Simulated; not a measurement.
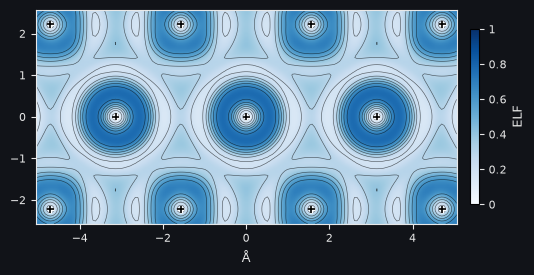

The electron localisation function on a plane through atoms (crosses mark nuclei in the plane).

Method: DFT PBEsol, scalar-relativistic, plane waves, PAW.

Candidates:
A. NbRu, a = 3.14 Å, b = 3.14 Å, c = 3.14 Å, α = 90.00°, β = 90.00°, γ = 90.00°. Space group Pm-3m; computed without spin polarisation.
B. YAu, a = 3.55 Å, b = 3.55 Å, c = 3.55 Å, α = 90.00°, β = 90.00°, γ = 90.00°. Space group Pm-3m.

> Which candidate gave the map?

Candidate A: NbRu on the (011) plane of the conventional cell, which holds Nb and Ru. Nb–Ru (2.72 Å): the ELF is about 0.25 at the midpoint; no shared electron pair shows on this line.

Time and hardware: of two timed runs behind this (PBEsol cell relaxation), the shorter took 46 s of wall time and the longer 78 s, on one thread of Intel Xeon at 2.5 GHz (Skylake/Cascade Lake). Shared hosts; development build.
